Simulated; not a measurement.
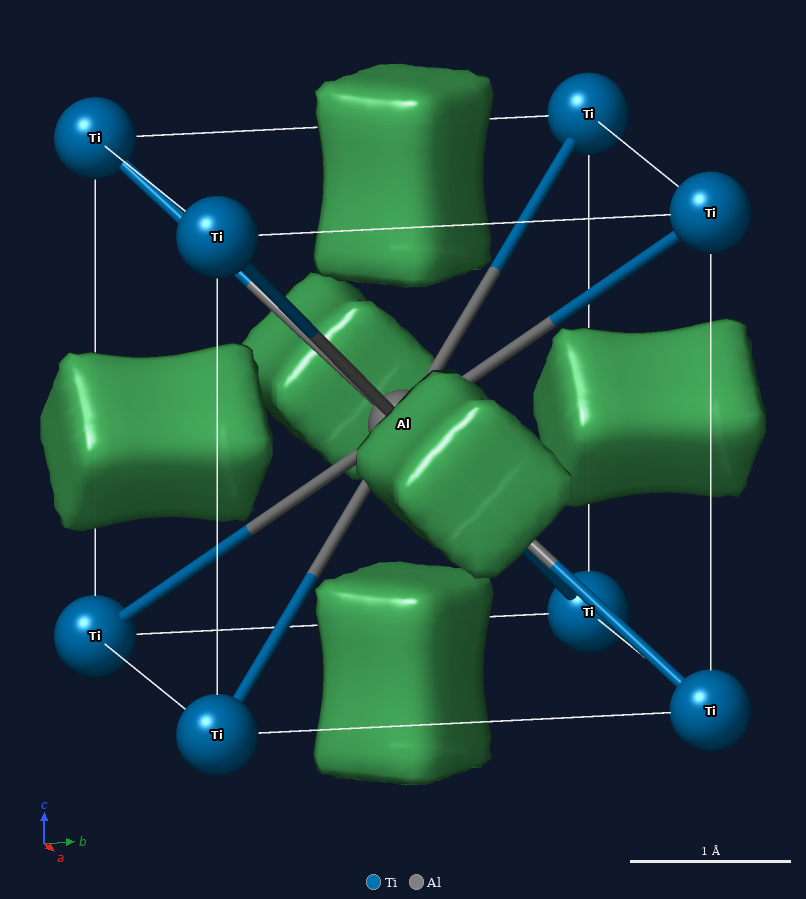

Figure 1: TiAl. Isosurface of the ELF at 0.65 (green), seen slightly off an axis. Core shells and regions of very low density are left out. Sticks mark near contacts.

Space group Pm-3m; a cell that goes back to a database of computed crystals (as listed there, or changed since), not necessarily the ambient phase.

Computed with Kohn-Sham DFT of a periodic cell, revPBE0, built-in PAW.

Core electrons are frozen (PAW), and the valence fields are smoothed inside the atomic spheres.

Input

```
crystal:
  lattice: { a: 3.179064, b: 3.179064, c: 3.179064, alpha: 90.0, beta: 90.0, gamma: 90.0 }
  space_group: 221
  reduce_to_primitive: true
  atoms:
    - { symbol: Ti, wyckoff: "1a", position: [0.0, 0.0, 0.0] }
    - { symbol: Al, wyckoff: "1b", position: [0.5, 0.5, 0.5] }
hamiltonian:
  xc: revpbe0
  pseudopotentials: { kind: paw }
kpoints:
  mp_grid: { grid: [5, 5, 5] }
scf:
  occupations: { method: fermi_dirac, width: 0.1 }
output:
  forces: true
  stress: true
  eigenvalues: true
  write_density: true
  write_potential: true
  elf: true
  volumetric_format: npy
```

Run with:

```sh
dft run input.yaml --threads 1 --pin off --max-ram 2560MiB --backend cpu --events-out ev --progress --plain --runs-dir out
```

Below, planes, directions and counts refer to the conventional cell (a = 3.18 Å, b = 3.18 Å, c = 3.18 Å, α = 90.00°, β = 90.00°, γ = 90.00°).

> Describe the localisation domains.

At this value the surface marks out three pockets between the atoms, centred on no nucleus (multi-centre or interstitial), counted in one cell of 2 atoms. Any copies at cell faces, edges or corners count once. Profiles from the grid: Ti–Al (2.75 Å): the ELF is about 0.25 at the midpoint; no shared electron pair shows on this line.

The run behind this (2 atoms in its input) took 42 s of wall time on one thread of Arm Neoverse V2, with a peak memory of 0.77 GiB. The host was shared, so the time is rough. The program was a development build.
